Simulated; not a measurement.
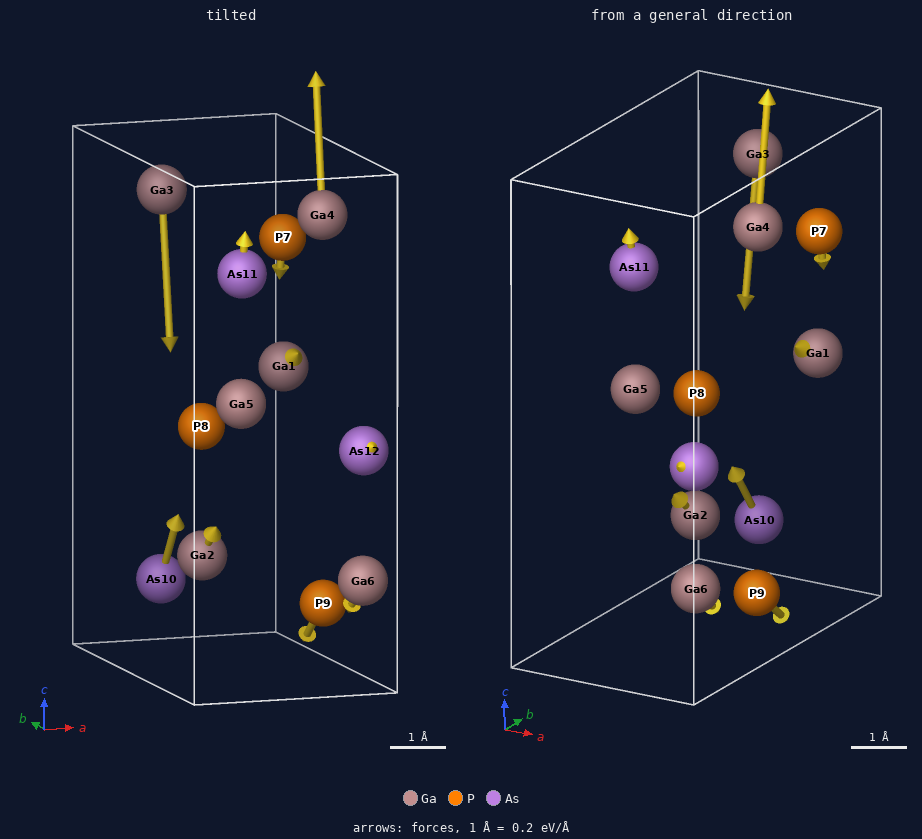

An orthographic spheres-only view of the structure, slightly off an axis and from a general direction. The cell (the run's own, in a reduced setting) is outlined; an atom on or near a face, edge or corner is repeated at each equivalent position. The arrows are the computed forces on the atoms.

System: Ga₂AsP. Level of theory and settings: unnamed code, DFT PBEsol, scalar-relativistic, plane waves, PAW, plane-wave cutoff 420 eV, k-points about 0.28 Å⁻¹ apart, Gaussian smearing of 0.05 eV, no spin polarisation.

Is this an equilibrium geometry?

No. The atoms still feel forces of up to about 0.51 eV/Å, far above a usual threshold of 0.01 to 0.03 eV/Å.

It derives from a structure listed in the Materials Project. The cell was then strained or its atoms displaced on purpose. A calculation with the program used it as input.

The PBEsol single point behind this (12 atoms in its input) needed 21 s (wall time) on 2 threads of Intel Xeon 6975P-C (Granite Rapids), with a peak memory of 1 GiB. The host was shared, so the time is rough. The program was a development build.
